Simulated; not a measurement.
System: a (100) slab cut from GaN (P6_3mc), ended by GaN planes, 12 atoms in the cell. Starting structure of the relaxation:

```yaml
crystal:
  lattice:
    - [3.18258, 0.00000, 0.00000]
    - [0.00000, 5.18543, 0.00000]
    - [0.00000, 0.00000, 23.43112]
  atoms:
    - { symbol: Ga, position: [0.00000, 0.00081, 0.36277] }
    - { symbol: N, position: [0.00000, 0.62419, 0.36277] }
    - { symbol: Ga, position: [0.50000, 0.50081, 0.40198] }
    - { symbol: N, position: [0.50000, 0.12419, 0.40198] }
    - { symbol: Ga, position: [0.50000, 0.00081, 0.48040] }
    - { symbol: N, position: [0.50000, 0.62419, 0.48040] }
    - { symbol: Ga, position: [0.00000, 0.50081, 0.51960] }
    - { symbol: N, position: [0.00000, 0.12419, 0.51960] }
    - { symbol: Ga, position: [0.00000, 0.00081, 0.59802] }
    - { symbol: N, position: [0.00000, 0.62419, 0.59802] }
    - { symbol: Ga, position: [0.50000, 0.50081, 0.63723] }
    - { symbol: N, position: [0.50000, 0.12419, 0.63723] }
```

Computed with an electronic-structure code: DFT PBEsol, scalar-relativistic, plane waves, PAW, no spin polarisation, 8×5×1 k mesh, 420 eV cutoff.

What does the potential across the slab give for the band edges against vacuum?

From the vacuum level at the right face the ionisation potential is 5.28 eV and the electron affinity 4.54 eV; at the left face they are 5.14 and 4.40 eV. The slab's gap, their difference before rounding, is 0.74 eV. The vacuum levels differ by 0.14 eV, so the slab carries a dipole along its normal. Atoms held fixed in the relaxation can make the faces differ, or add to their difference. The outermost atoms are 6.4 Å apart, which leaves 17.0 Å of vacuum in a cell 23.4 Å high.

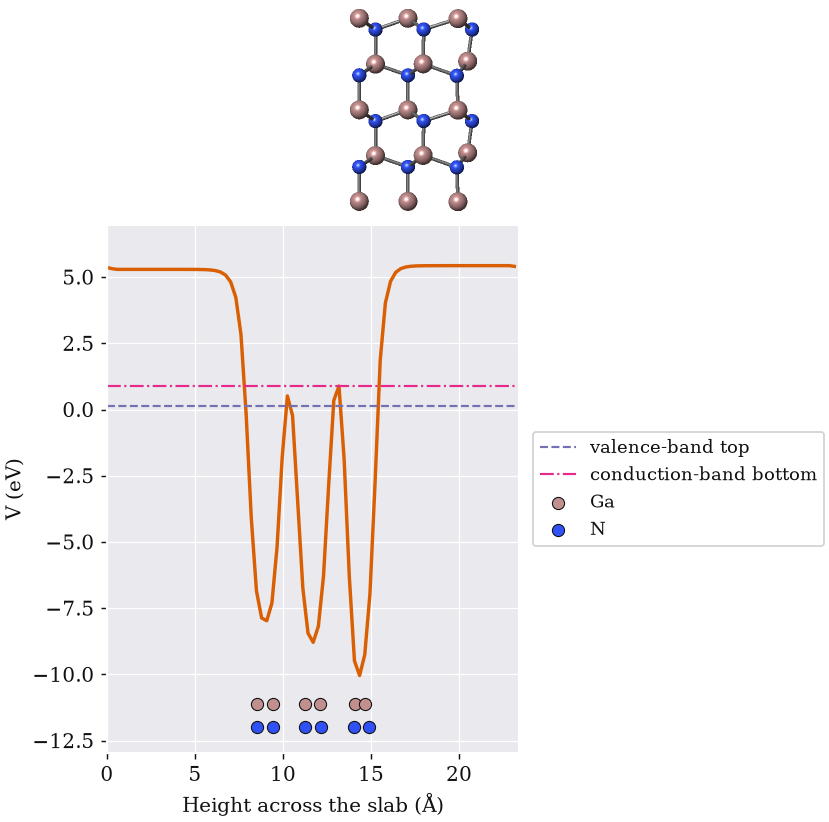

Plane-averaged electrostatic potential energy of an electron across the slab; circles at the bottom mark the heights of the atoms (positions after relaxation). The structure is drawn too.

Cost: a run of the PBEsol relaxation behind this (12 atoms in its input) took 2.9 min of wall time on 2 threads of Arm Neoverse V1, with a peak memory of 0.8 GiB. The command was `dft run input.yaml --threads 2 --pin off --max-ram 5120MiB --backend cpu --events-out ev --progress --plain --runs-dir out`. The host was shared, so the time is rough. The program was a development build.
